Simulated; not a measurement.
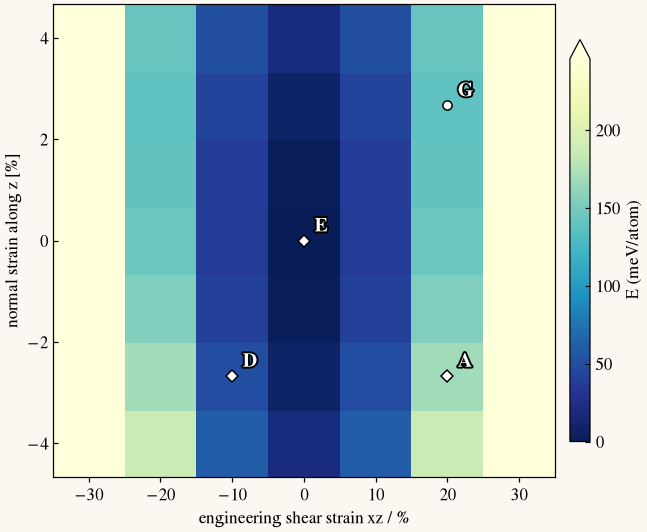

AlN (P6_3mc, No. 186; 4 atoms in the cell). The energy is mapped over two homogeneous strains (x along [1 0 0], y along [1 2 0], z along [0 0 1] of the conventional cell). First axis: engineering shear strain xz. Second axis: normal strain along z. Relaxed at each point: the atoms inside the fixed cell. The scan uses a 7 × 7 grid; 28 points were computed and 21 follow by symmetry. Points are written as (first, second). Energies: meV/atom, counted from the lowest grid point. Level of theory: DFT LDA, scalar-relativistic, plane waves, PAW. Settings: cutoff 520 eV, k-mesh 9×9×6 in the order of the run's cell vectors, gaussian smearing 0.05 eV, no spin polarisation.

Drawn: one coloured cell a grid point, one colour for all values above the top of the scale, lettered points.

### What kind of point is each of A, D, E, G: minimum, saddle, maximum or slope?

A: on a slope; D: on a slope; E: minimum; G: on a slope. (In these two coordinates alone; a stationary point may lie a little off the grid point.)

### Which space group has the cell at each letter?

A: Cc; D: Cc; E: P6_3mc; G: Cc.

PAW datasets: the set soft_1.

Time and hardware: the run behind this (4 atoms in its input) needed 13 min of wall time on one thread of Intel Xeon Platinum 8259CL (Skylake/Cascade Lake). Command: `dft run input.yaml --threads 1 --pin off --max-ram 2048MiB --backend cpu --events-out ev --progress --plain --runs-dir out`. The host was shared, so the time is rough. The program was a development build.
